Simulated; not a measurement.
Consider Al18P18O (cell with a defect).

```cif
data_structure
_symmetry_space_group_name_H-M 'P 1'
_symmetry_Int_Tables_number 1
_cell_length_a 9.2766
_cell_length_b 9.2766
_cell_length_c 9.2766
_cell_angle_alpha 77.896
_cell_angle_beta 77.896
_cell_angle_gamma 77.896
_cell_volume 751.66
loop_
_atom_site_label
_atom_site_type_symbol
_atom_site_fract_x
_atom_site_fract_y
_atom_site_fract_z
_atom_site_occupancy
Al1 Al 0.22819 0.22747 0.55079 1
Al2 Al 0.88787 0.55593 0.55581 1
Al3 Al 0.55162 0.22752 0.22738 1
Al4 Al 0.91703 0.18021 0.91624 1
Al5 Al 0.22822 0.55097 0.22738 1
Al6 Al 0.55664 0.88718 0.55583 1
Al7 Al 0.91709 0.91637 0.18011 1
Al8 Al 0.55664 0.55595 0.88701 1
Al9 Al 0.18097 0.91635 0.91619 1
Al10 Al 0.61494 0.28076 0.61413 1
Al11 Al 0.28156 0.61418 0.61418 1
Al12 Al 0.94833 0.27694 0.27689 1
Al13 Al 0.27766 0.27693 0.94759 1
Al14 Al 0.61494 0.61416 0.28081 1
Al15 Al 0.94229 0.94163 0.60694 1
Al16 Al 0.27765 0.94765 0.27685 1
Al17 Al 0.94234 0.60698 0.94159 1
Al18 Al 0.60769 0.94162 0.94155 1
P1 P 0.34951 0.34879 0.68238 1
P2 P 0.01511 0.67896 0.67892 1
P3 P 0.68318 0.34879 0.34875 1
P4 P 0.01327 0.34957 0.01248 1
P5 P 0.34954 0.68248 0.34877 1
P6 P 0.67968 0.01438 0.67892 1
P7 P 0.01328 0.01255 0.34952 1
P8 P 0.67968 0.67896 0.01434 1
P9 P 0.35029 0.01257 0.01248 1
P10 P 0.74378 0.39528 0.74301 1
P11 P 0.39597 0.74310 0.74304 1
P12 P 0.06982 0.40354 0.40341 1
P13 P 0.40424 0.40356 0.06899 1
P14 P 0.74382 0.74309 0.39520 1
P15 P 0.07344 0.07273 0.70952 1
P16 P 0.40424 0.06909 0.40341 1
P17 P 0.07344 0.70965 0.07265 1
P18 P 0.71033 0.07270 0.07268 1
O1 O 0.02644 0.02570 0.02558 1
```

These are results of DFT PBE, scalar-relativistic, plane waves, PAW, not measurements.

### What will maps of the valence pseudo-density and electron localisation function show?

Al–O (1.82 Å): ρ at the midpoint is about 0.69 e/Å³; the ELF peaks at about 0.85 in the valence shell of O, 0.7 Å from its nucleus, and is about 0.80 at the midpoint.
Al–P (2.32 Å): ρ at the midpoint is about 0.55 e/Å³; the ELF peaks at about 0.95 between the atoms.
Al–P (2.36 Å): ρ is about 0.52 e/Å³ halfway; the ELF peaks at about 0.95 between the atoms.
Al–P (2.39 Å): the density is about 0.5 e/Å³ at the midpoint; the ELF peaks at about 0.95 between the atoms.

### Metal or insulator at this level of theory?

It has no gap at the Fermi level at this level of theory.

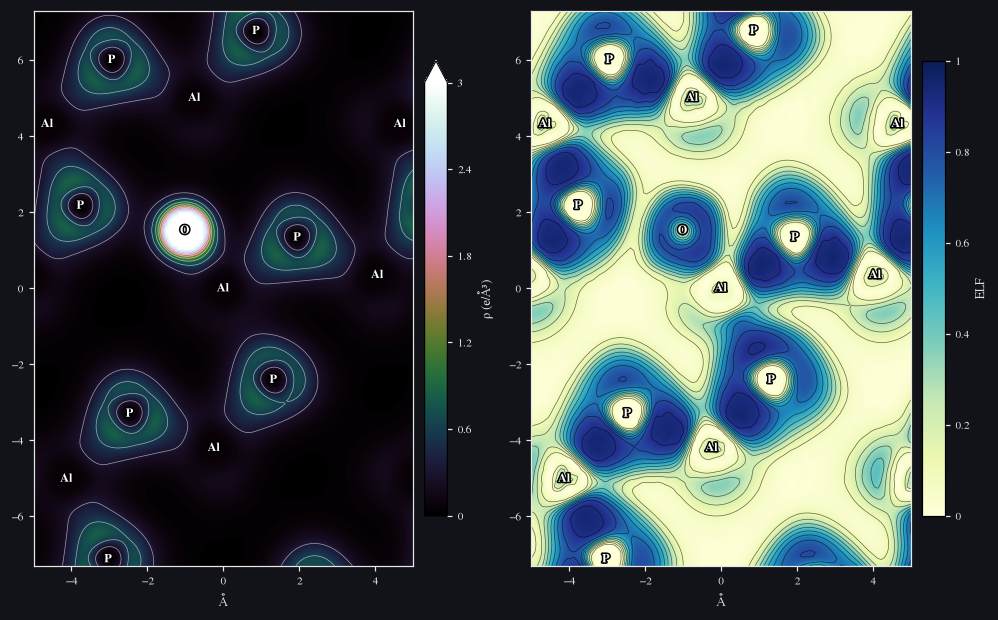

Computed valence pseudo-density and electron localisation function on the (101̄) plane of the calculation cell, in this order. 

Cost: the PBE relaxation behind this (37 atoms in its input) took 3.2 min (wall time) on 4 threads of Arm Neoverse V2, with a peak memory of 1.8 GiB. The command was `dft run input.yaml --threads 4 --pin off --max-ram 10240MiB --backend cpu --events-out ev --progress --plain --runs-dir out`. The host was shared, and the program was a development build.
